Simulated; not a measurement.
## C: geometry relaxation (part 2 of 3)

Continued. System: C (slab, 12 atoms in the cell). Method: DFT PBEsol, scalar-relativistic, plane waves, PAW, no spin polarisation; cutoff 420 eV, 11×8×1 k-mesh, Gaussian smearing of 0.05 eV. The structure derives from an entry of the Crystallography Open Database. The input holds or restrains some coordinates. It belongs to a series of runs on one base structure; here: clean slab, lower half held.

Geometry of the input (Å; fractional positions):
```
2.5129  0.0000  0.0000
0.0000  3.5538  0.0000
0.0000  0.0000  23.2823
C  0.5000  0.0000  0.3651
C  0.0000  0.2500  0.3651
C  0.0000  0.5000  0.4191
C  0.5000  0.7500  0.4191
C  0.5000  0.0000  0.4730
C  0.0000  0.2500  0.4730
C  0.0000  0.5000  0.5270
C  0.5000  0.7500  0.5270
C  0.5000  0.0000  0.5809
C  0.0000  0.2500  0.5809
C  0.0000  0.5000  0.6349
C  0.5000  0.7500  0.6349
```

### What the program printed, continued
```
SCF iter   1: F=—  HF=-2953.024185 eV  |F-HF|=—  |Δ(HF+E_count)|=         —  Δρ=1.53e-2  dr2=4.18e-1  ethr=9.22e-4  p=0.040 e·Å  D=3.51e-2 V/Å  ΔV_dip=-0.82 eV  dr2_dipole=2.87e-2  V_vac-E_F(+/−)=5.26/6.07 eV  ⟨swp⟩=2.3  Hψ=4944  notcnv=0  defer=184
efield: sawtooth ramp at fractional position 0.9800 (handed on by an earlier solve), width 0.0400; the density the first Hamiltonian is built on has a dipole p = 0.040 e·Å; the dipole correction subtracts the counter field D = 3.51e-2 V/Å, which shifts the + side's vacuum level by -0.82 eV against the − side's; the planar-averaged density in the ramp window peaks in size at 6.8e-7 e/Å³
preconditioner: auto → LDOS  [metal: Δε(μ)=0.037 eV  Ē_g=15.490 eV  σ=0.050 eV  W_gap=0.35  n_scr=32 (ndim 8)  ℏωp=17.8 eV  f_vac=0.600  D(μ)=2.28/eV (n_scr^D=10)  β→1.0]
SCF iter   2: F=—  HF=-2952.981301 eV  |F-HF|=—  |Δ(HF+E_count)|=   4.29e-2  Δρ=7.54e-3  dr2=2.47e-1  ethr=8.72e-4  p=0.040 e·Å  D=3.44e-2 V/Å  ΔV_dip=-0.80 eV  dr2_dipole=6.63e-3  V_vac-E_F(+/−)=5.29/6.10 eV  ⟨swp⟩=3.8  Hψ=2163  notcnv=0  defer=184
SCF iter   3: F=—  HF=-2952.914464 eV  |F-HF|=—  |Δ(HF+E_count)|=   6.68e-2  Δρ=1.11e-3  dr2=4.89e-3  ethr=5.15e-4  p=0.035 e·Å  D=3.06e-2 V/Å  ΔV_dip=-0.71 eV  dr2_dipole=1.05e-3  V_vac-E_F(+/−)=5.39/6.10 eV  ⟨swp⟩=3.0  Hψ=1857  notcnv=0  defer=190
SCF iter   4: F=—  HF=-2952.914469 eV  |F-HF|=—  |Δ(HF+E_count)|=   5.43e-6  Δρ=3.80e-4  dr2=1.14e-3  ethr=1.02e-5  p=0.034 e·Å  D=2.93e-2 V/Å  ΔV_dip=-0.68 eV  dr2_dipole=2.51e-4  V_vac-E_F(+/−)=5.43/6.11 eV  ⟨swp⟩=2.5  Hψ=2048  notcnv=0  defer=190
SCF iter   5: F=—  HF=-2952.914398 eV  |F-HF|=—  |Δ(HF+E_count)|=   7.18e-5  Δρ=1.41e-4  dr2=1.05e-4  ethr=2.37e-6  p=0.034 e·Å  D=2.93e-2 V/Å  ΔV_dip=-0.68 eV  dr2_dipole=2.81e-5  V_vac-E_F(+/−)=5.43/6.11 eV  ⟨swp⟩=2.1  Hψ=1417  notcnv=0  defer=190
SCF iter   6: F=—  HF=-2952.914422 eV  |F-HF|=—  |Δ(HF+E_count)|=   2.43e-5  Δρ=4.90e-5  dr2=5.46e-6  ethr=2.18e-7  p=0.034 e·Å  D=2.92e-2 V/Å  ΔV_dip=-0.68 eV  dr2_dipole=5.85e-7  V_vac-E_F(+/−)=5.43/6.11 eV  ⟨swp⟩=2.2  Hψ=1562  notcnv=0  defer=190
SCF iter   7: F=—  HF=-2952.914475 eV  |F-HF|=—  |Δ(HF+E_count)|=   5.30e-5  Δρ=1.28e-5  dr2=2.91e-7  ethr=1.14e-8  p=0.034 e·Å  D=2.92e-2 V/Å  ΔV_dip=-0.68 eV  dr2_dipole=1.96e-8  V_vac-E_F(+/−)=5.43/6.11 eV  ⟨swp⟩=2.2  Hψ=1734  notcnv=0  defer=190
iter 8 did not close the SCF: its close was put off until two iterations running show no level that it waits for move by more than its bar (scf_convergence_deferred on its scf_iter line)
SCF iter   8: F=-2952.914475 eV  HF=-2952.914475 eV  |F-HF|=8.76e-8  |Δ(HF+E_count)|=   2.60e-7  Δρ=3.53e-6  dr2=3.70e-8  ethr=2.08e-10  p=0.034 e·Å  D=2.92e-2 V/Å  ΔV_dip=-0.68 eV  dr2_dipole=4.96e-9  V_vac-E_F(+/−)=5.43/6.11 eV  ⟨swp⟩=23.1  Hψ=11365  notcnv=0
iter 9 did not close the SCF: its close was put off until two iterations running show no level that it waits for move by more than its bar (scf_convergence_deferred on its scf_iter line)
SCF iter   9: F=-2952.914475 eV  HF=-2952.914475 eV  |F-HF|=2.49e-8  |Δ(HF+E_count)|=   8.68e-8  Δρ=1.09e-6  dr2=4.16e-9  ethr=7.70e-11  p=0.034 e·Å  D=2.92e-2 V/Å  ΔV_dip=-0.68 eV  dr2_dipole=7.62e-10  V_vac-E_F(+/−)=5.43/6.11 eV  ⟨swp⟩=12.3  Hψ=8573  notcnv=0
SCF iter  10: F=-2952.914475 eV  HF=-2952.914475 eV  |F-HF|=1.37e-9  |Δ(HF+E_count)|=   2.70e-8  Δρ=2.82e-7  dr2=2.52e-10  ethr=8.67e-12  p=0.034 e·Å  D=2.92e-2 V/Å  ΔV_dip=-0.68 eV  dr2_dipole=2.46e-11  V_vac-E_F(+/−)=5.43/6.11 eV  ⟨swp⟩=11.2  Hψ=7769  notcnv=0
SCF 5 converged in 10 iterations: F = -2952.914475 eV  dr2 = 2.52e-10
  greatest PAW one-centre occupation: 0.665 electrons in one spin orbital (limit 2), on the C atom at site 11 (counted from 0), in its partial waves of l = 0
relax step   5: F+E_penalty+E_count = -2952.91447519 eV  Δ(F+E_penalty+E_count) = -2.202e-1 eV  max|allowed force component| = 2.790e-1 eV/Å  Δτ_max = 0.0720 Å  (10 SCF iters, accepted)
SCF iter   1: F=—  HF=-2952.925357 eV  |F-HF|=—  |Δ(HF+E_count)|=         —  Δρ=2.99e-3  dr2=2.91e-2  ethr=3.29e-4  p=0.034 e·Å  D=2.92e-2 V/Å  ΔV_dip=-0.68 eV  dr2_dipole=8.88e-3  V_vac-E_F(+/−)=5.45/6.13 eV  ⟨swp⟩=3.0  Hψ=2442  notcnv=0  defer=187
efield: sawtooth ramp at fractional position 0.9800 (handed on by an earlier solve), width 0.0400; the density the first Hamiltonian is built on has a dipole p = 0.034 e·Å; the dipole correction subtracts the counter field D = 2.92e-2 V/Å, which shifts the + side's vacuum level by -0.68 eV against the − side's; the planar-averaged density in the ramp window peaks in size at 2.4e-7 e/Å³
preconditioner: auto → LDOS  [insulator: Δε(μ)=0.128 eV  Ē_g=15.472 eV  σ=0.050 eV  W_gap=0.57  n_scr=32 (ndim 8)  ℏωp=17.8 eV  f_vac=0.597  D(μ)=2.33/eV (n_scr^D=10)  ε∞_Penn≈2.3  β→1.0]
SCF iter   2: F=—  HF=-2952.922314 eV  |F-HF|=—  |Δ(HF+E_count)|=   3.04e-3  Δρ=1.29e-3  dr2=5.22e-3  ethr=6.06e-5  p=0.029 e·Å  D=2.51e-2 V/Å  ΔV_dip=-0.58 eV  dr2_dipole=1.16e-8  V_vac-E_F(+/−)=5.53/6.11 eV  ⟨swp⟩=2.5  Hψ=2204  notcnv=0  defer=184
SCF iter   3: F=—  HF=-2952.920920 eV  |F-HF|=—  |Δ(HF+E_count)|=   1.39e-3  Δρ=2.79e-4  dr2=2.50e-4  ethr=1.09e-5  p=0.031 e·Å  D=2.71e-2 V/Å  ΔV_dip=-0.63 eV  dr2_dipole=5.95e-6  V_vac-E_F(+/−)=5.48/6.11 eV  ⟨swp⟩=2.7  Hψ=1714  notcnv=0  defer=184
SCF iter   4: F=—  HF=-2952.920941 eV  |F-HF|=—  |Δ(HF+E_count)|=   2.08e-5  Δρ=7.70e-5  dr2=3.97e-5  ethr=5.21e-7  p=0.031 e·Å  D=2.70e-2 V/Å  ΔV_dip=-0.63 eV  dr2_dipole=1.11e-5  V_vac-E_F(+/−)=5.48/6.11 eV  ⟨swp⟩=3.0  Hψ=2096  notcnv=0  defer=184
SCF iter   5: F=—  HF=-2952.920943 eV  |F-HF|=—  |Δ(HF+E_count)|=   1.76e-6  Δρ=2.73e-5  dr2=7.32e-6  ethr=8.28e-8  p=0.031 e·Å  D=2.70e-2 V/Å  ΔV_dip=-0.63 eV  dr2_dipole=2.48e-6  V_vac-E_F(+/−)=5.48/6.11 eV  ⟨swp⟩=2.4  Hψ=1417  notcnv=0  defer=184
iter 6 did not close the SCF: its close was put off until two iterations running show no level that it waits for move by more than its bar (scf_convergence_deferred on its scf_iter line)
SCF iter   6: F=-2952.920946 eV  HF=-2952.920946 eV  |F-HF|=6.89e-8  |Δ(HF+E_count)|=   2.97e-6  Δρ=1.13e-5  dr2=4.52e-7  ethr=1.01e-8  p=0.031 e·Å  D=2.70e-2 V/Å  ΔV_dip=-0.63 eV  dr2_dipole=1.46e-7  V_vac-E_F(+/−)=5.48/6.11 eV  ⟨swp⟩=22.1  Hψ=11865  notcnv=0
iter 7 did not close the SCF: its close was put off until two iterations running show no level that it waits for move by more than its bar (scf_convergence_deferred on its scf_iter line)
SCF iter   7: F=-2952.920946 eV  HF=-2952.920946 eV  |F-HF|=5.59e-8  |Δ(HF+E_count)|=   4.87e-7  Δρ=3.37e-6  dr2=2.76e-8  ethr=9.41e-10  p=0.031 e·Å  D=2.70e-2 V/Å  ΔV_dip=-0.63 eV  dr2_dipole=6.73e-9  V_vac-E_F(+/−)=5.48/6.11 eV  ⟨swp⟩=14.7  Hψ=9561  notcnv=0
SCF iter   8: F=-2952.920946 eV  HF=-2952.920946 eV  |F-HF|=5.56e-9  |Δ(HF+E_count)|=   7.50e-8  Δρ=5.52e-7  dr2=1.03e-9  ethr=5.75e-11  p=0.031 e·Å  D=2.70e-2 V/Å  ΔV_dip=-0.63 eV  dr2_dipole=1.87e-10  V_vac-E_F(+/−)=5.48/6.11 eV  ⟨swp⟩=12.6  Hψ=8632  notcnv=0
SCF 6 converged in 8 iterations: F = -2952.920946 eV  dr2 = 1.03e-9
  greatest PAW one-centre occupation: 0.664 electrons in one spin orbital (limit 2), on the C atom at site 11 (counted from 0), in its partial waves of l = 0
relax step   6: F+E_penalty+E_count = -2952.92094641 eV  Δ(F+E_penalty+E_count) = -6.471e-3 eV  max|allowed force component| = 1.114e-1 eV/Å  Δτ_max = 0.0249 Å  (8 SCF iters, dr2 threshold 4.86e-6 eV, accepted)
SCF iter   1: F=—  HF=-2952.921302 eV  |F-HF|=—  |Δ(HF+E_count)|=         —  Δρ=4.09e-4  dr2=7.35e-4  ethr=1.24e-5  p=0.031 e·Å  D=2.70e-2 V/Å  ΔV_dip=-0.63 eV  dr2_dipole=2.55e-4  V_vac-E_F(+/−)=5.48/6.11 eV  ⟨swp⟩=2.3  Hψ=2221  notcnv=0  defer=99
efield: sawtooth ramp at fractional position 0.9800 (handed on by an earlier solve), width 0.0400; the density the first Hamiltonian is built on has a dipole p = 0.031 e·Å; the dipole correction subtracts the counter field D = 2.70e-2 V/Å, which shifts the + side's vacuum level by -0.63 eV against the − side's; the planar-averaged density in the ramp window peaks in size at 2.0e-7 e/Å³
preconditioner: auto → LDOS  [insulator: Δε(μ)=0.117 eV  Ē_g=15.480 eV  σ=0.050 eV  W_gap=0.63  n_scr=32 (ndim 8)  ℏωp=17.8 eV  f_vac=0.597  D(μ)=2.40/eV (n_scr^D=10)  ε∞_Penn≈2.3  β→1.0]
SCF iter   2: F=—  HF=-2952.921231 eV  |F-HF|=—  |Δ(HF+E_count)|=   7.14e-5  Δρ=1.44e-4  dr2=6.72e-5  ethr=1.53e-6  p=0.031 e·Å  D=2.74e-2 V/Å  ΔV_dip=-0.64 eV  dr2_dipole=1.89e-6  V_vac-E_F(+/−)=5.47/6.11 eV  ⟨swp⟩=2.2  Hψ=1907  notcnv=0  defer=150
SCF iter   3: F=—  HF=-2952.921278 eV  |F-HF|=—  |Δ(HF+E_count)|=   4.76e-5  Δρ=5.78e-5  dr2=1.08e-5  ethr=1.40e-7  p=0.031 e·Å  D=2.72e-2 V/Å  ΔV_dip=-0.63 eV  dr2_dipole=2.74e-7  V_vac-E_F(+/−)=5.48/6.11 eV  ⟨swp⟩=3.0  Hψ=1861  notcnv=0  defer=150
SCF iter   4: F=—  HF=-2952.921278 eV  |F-HF|=—  |Δ(HF+E_count)|=   4.23e-7  Δρ=1.76e-5  dr2=1.57e-6  ethr=2.25e-8  p=0.031 e·Å  D=2.72e-2 V/Å  ΔV_dip=-0.63 eV  dr2_dipole=5.00e-7  V_vac-E_F(+/−)=5.48/6.11 eV  ⟨swp⟩=2.1  Hψ=1475  notcnv=0  defer=150
SCF iter   5: F=—  HF=-2952.921278 eV  |F-HF|=—  |Δ(HF+E_count)|=   4.01e-7  Δρ=5.76e-6  dr2=3.32e-7  ethr=3.28e-9  p=0.031 e·Å  D=2.72e-2 V/Å  ΔV_dip=-0.63 eV  dr2_dipole=1.27e-7  V_vac-E_F(+/−)=5.48/6.11 eV  ⟨swp⟩=2.4  Hψ=1485  notcnv=0  defer=149
iter 6 did not close the SCF: its close was put off until two iterations running show no level that it waits for move by more than its bar (scf_convergence_deferred on its scf_iter line)
SCF iter   6: F=-2952.921278 eV  HF=-2952.921278 eV  |F-HF|=1.62e-8  |Δ(HF+E_count)|=   2.04e-7  Δρ=1.64e-6  dr2=1.17e-8  ethr=2.08e-10  p=0.031 e·Å  D=2.72e-2 V/Å  ΔV_dip=-0.63 eV  dr2_dipole=3.89e-9  V_vac-E_F(+/−)=5.48/6.11 eV  ⟨swp⟩=17.8  Hψ=9997  notcnv=0
iter 7 did not close the SCF: its close was put off until two iterations running show no level that it waits for move by more than its bar (scf_convergence_deferred on its scf_iter line)
SCF iter   7: F=-2952.921278 eV  HF=-2952.921278 eV  |F-HF|=3.85e-9  |Δ(HF+E_count)|=   2.54e-8  Δρ=4.62e-7  dr2=2.60e-10  ethr=2.44e-11  p=0.031 e·Å  D=2.72e-2 V/Å  ΔV_dip=-0.63 eV  dr2_dipole=2.85e-11  V_vac-E_F(+/−)=5.48/6.11 eV  ⟨swp⟩=11.4  Hψ=8030  notcnv=0
SCF iter   8: F=-2952.921278 eV  HF=-2952.921278 eV  |F-HF|=3.72e-10  |Δ(HF+E_count)|=   3.55e-9  Δρ=9.75e-8  dr2=1.28e-11  ethr=1.00e-12  p=0.031 e·Å  D=2.72e-2 V/Å  ΔV_dip=-0.63 eV  dr2_dipole=1.26e-13  V_vac-E_F(+/−)=5.48/6.11 eV  ⟨swp⟩=8.0  Hψ=6844  notcnv=0
SCF 7 converged in 8 iterations: F = -2952.921278 eV  dr2 = 1.28e-11
relax step   7: F+E_penalty+E_count = -2952.92127836 eV  Δ(F+E_penalty+E_count) = -3.319e-4 eV  max|allowed force component| = 1.090e-2 eV/Å  Δτ_max = 0.0031 Å  (8 SCF iters, accepted)
```

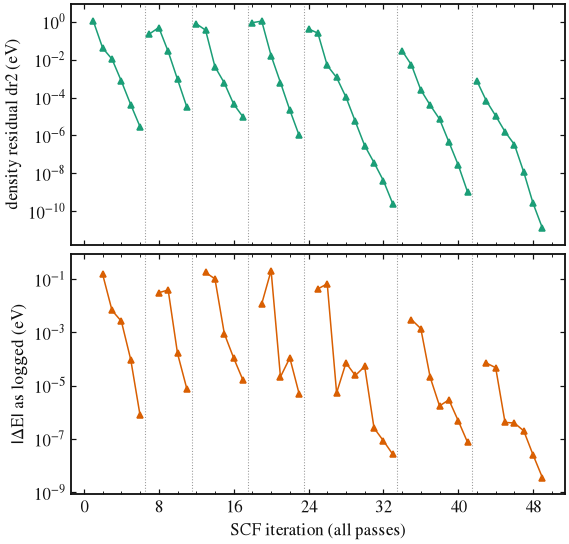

Convergence of the self-consistent field: density residual dr2 and size of the energy change against the SCF iteration. The dotted lines part the SCF passes of the relaxation: geometry steps, rejected trials and re-solves on a re-selected basis. The 7 passes take 5 to 10 iterations each, 49 in all.

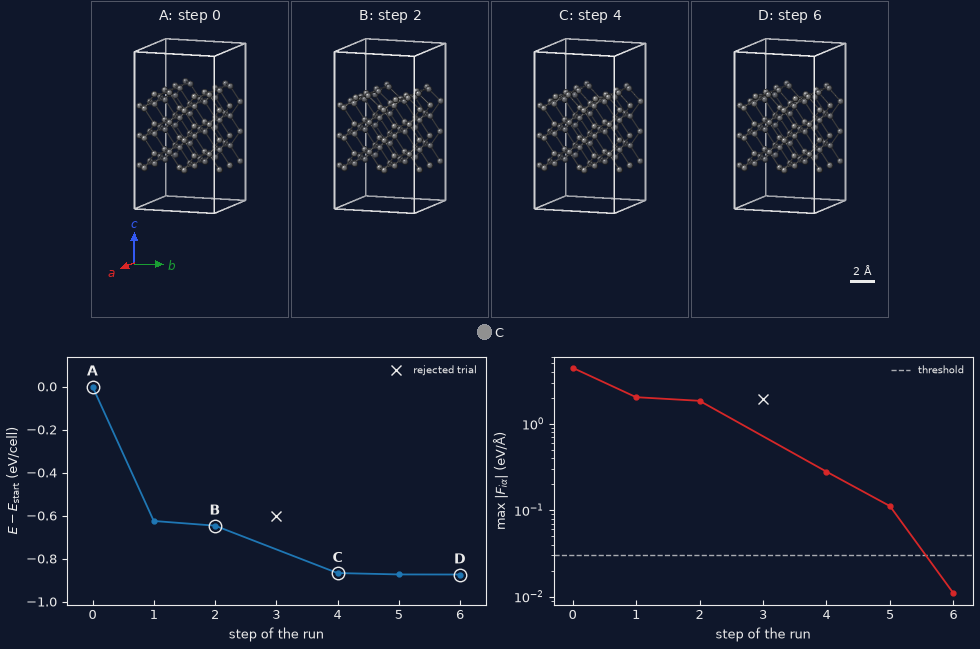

Frames of the restrained relaxation (ball-and-stick view of the 3 × 2 repeat of the cell, with the vacuum cut short, seen slightly off an axis) above the curves, on which the letters mark them (the first geometry is step 0 here and step 1 in the log).

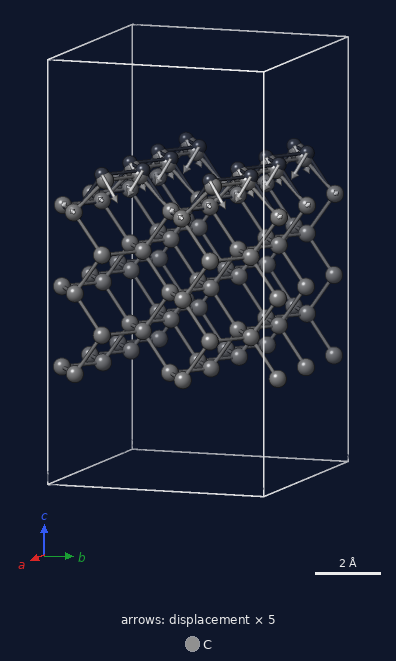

Start (faint) and end (solid) with the displacements as white arrows, magnified 5 times (ball-and-stick view of the 3 × 2 repeat of the cell, with the vacuum cut short, seen slightly off an axis). The largest moves, 0.20 Å, are those of C11 and C12. The lattice vectors keep their values. Among the contacts that change: C11–C12 1.539 → 1.428 Å, C10–C11 1.539 → 1.473 Å, C7–C10 1.539 → 1.588 Å, C9–C10 1.539 → 1.500 Å. Among the angles that change: C11–C12–C11 109.5° → 123.3°, C7–C10–C11 109.5° → 100.0°, C9–C10–C9 109.5° → 113.8°. The energy falls by 0.873 eV per cell of the calculation in 6 geometry steps. Largest force component left free by the constraints: 4.4 eV/Å at the start, 0.011 eV/Å at the end. The line search rejected the trial step at point 3 (counted from 0) and went back. (Atoms are counted from 1 in the order of the input.)

```
WARN: The output density's exchange-correlation potential varies sharply where the density is thin. Do not read a vacuum level from v_tot or v_xc, or from such a field of the output density. On a cell that repeats whose density bears no net charge and no dipole along the vacuum's axis use v_es (v_loc + v_h of the components); under efield.dipole_correction with no amplitude use v_es + v_field, which holds any external_charges[].barrier, or the levels of the report's work_function block, which leave it out; under a non-zero efield.amplitude the vacuum is tilted and has no level; on a cell that repeats and bears such a dipole with no correction it is tilted too, and efield.dipole_correction with no amplitude gives each side of its ramp a level where efield: is served; in a cell that repeats whose density bears a net charge (total_charge, or a fill off its count) it is curved and has none; of a slab under crystal.periodic whose density bears no net charge use v_es, which has a level on each side, short of where the two are joined; of another it falls or rises all the way out and has none; of a slab beside external_charges read slab_vacuum_level instead, which it has where they leave it neutral. The grid or the basis barely resolves most such structure, and the values can differ between equally converged runs; as a rule a tighter scf.convergence.dr2_threshold does not remove it. Where the density itself ripples (under the LDA too) a higher basis.ecutwfc lessens it. The files hold the spikes' plane waves up to the density's cutoff. Files: v_tot_of_output_density and the like, and their columns of v_z.tsv (output.write_potential); v_xc_of_output_density and the like, and their columns of v_comp_z.tsv (output.write_potential_components). Measured: with its Gaussian average of σ = 0.25 Å subtracted twice, the exchange-correlation potential is over 0.1 eV at 118 of the grid points where the equally averaged density (valence and model cores) is under 1e-3 e/Å³, and 0.246 eV at the most among them, at an averaged density of 2.6e-7 e/Å³. The input density's (outcome.potential() and, of a run that writes arrays, v_tot and v_xc) is over 0.1 eV, so measured, at 10 points of its own thin density, 0.157 eV at the most. See output.write_potential in the manual, Limitations
SCF converged after 8 iterations
Free energy (F): -2952.921278 eV
Harris-Foulkes:  -2952.921278 eV  (|F-HF|=3.72e-10)
Internal energy: -2952.918281 eV  (E = F + TS)
E sigma→0 (E₀):  -2952.919780 eV
```

Timing: a run of the PBEsol relaxation behind this (12 atoms in its input) needed 8.1 min (wall time) on one thread of Intel Xeon at 2.5 GHz (Skylake/Cascade Lake), with a peak memory of 0.5 GiB. The command was `dft run input.yaml --threads 1 --pin off --max-ram 2560MiB --backend cpu --events-out ev --progress --plain --runs-dir out`. The host was shared, and the program was a development build.
